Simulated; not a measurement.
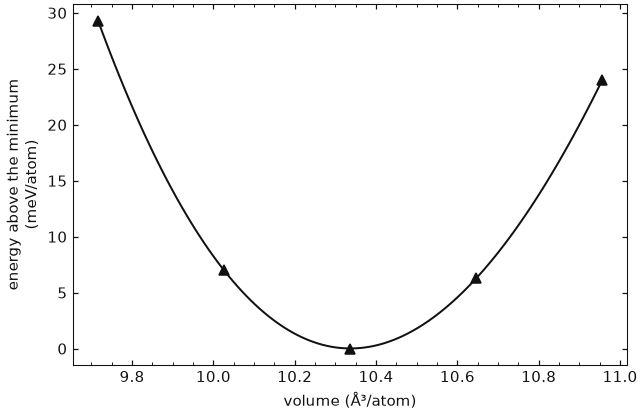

The plot gives the computed energy above the minimum against volume for SiC, space group P6_3mc (No. 186).

Structure:
```cif
data_structure
_symmetry_space_group_name_H-M 'P 1'
_symmetry_Int_Tables_number 1
_cell_length_a 3.0752
_cell_length_b 3.0752
_cell_length_c 5.0482
_cell_angle_alpha 90.000
_cell_angle_beta 90.000
_cell_angle_gamma 120.000
_cell_volume 41.34
loop_
_atom_site_label
_atom_site_type_symbol
_atom_site_fract_x
_atom_site_fract_y
_atom_site_fract_z
_atom_site_occupancy
Si1 Si 0.33333 0.66667 0.00460 1
Si2 Si 0.66667 0.33333 0.50460 1
C1 C 0.33333 0.66667 0.38040 1
C2 C 0.66667 0.33333 0.88040 1
```

Computed with an electronic-structure code: third-order Birch-Murnaghan fit to density functional energies at scaled volumes of the given relaxed cell, shape and atoms relaxed at each volume (as far as symmetry leaves them free); energies count from the fitted minimum; plane waves with PAW datasets, Γ-centred k mesh. Level: r2SCAN, no spin polarisation.

- wave cutoff: 500 eV
- k mesh: 12×12×6
- occupations: Gaussian
- smearing width: 0.02 eV

From this curve and the settings, what does the calculation give for the pressure and gap on the k mesh at the same points?

The pressure falls from 15.91 GPa at volume 9.716 Å³/atom to −11.83 GPa at 10.956 Å³/atom, and changes sign near 10.34 Å³/atom. The gap on the k mesh stays open and runs from 2.563 eV at volume 9.716 Å³/atom to 2.732 eV at 10.956 Å³/atom.

```json
{"volume (Å³/atom)": "9.716", "pressure (GPa)": "15.91", "gap on the k mesh (eV)": "2.563"}
{"volume (Å³/atom)": "10.026", "pressure (GPa)": "7.39", "gap on the k mesh (eV)": "2.610"}
{"volume (Å³/atom)": "10.336", "pressure (GPa)": "0.02", "gap on the k mesh (eV)": "2.651"}
{"volume (Å³/atom)": "10.646", "pressure (GPa)": "-6.34", "gap on the k mesh (eV)": "2.692"}
{"volume (Å³/atom)": "10.956", "pressure (GPa)": "-11.83", "gap on the k mesh (eV)": "2.732"}
```

Wall-clock times with 4 atoms in the input, where recorded: r2SCAN fixed-volume relaxation (4 runs), 60 to 74 s each; r2SCAN cell relaxation, 87 s. They ran on one thread of AMD EPYC 7571. Launch command: `dft run input.yaml --threads 1 --pin off --max-ram 2560MiB --backend cpu --events-out ev --progress --plain --runs-dir out`. Each time covers all that its run computed. The hosts were shared with other jobs. The program was a development build.
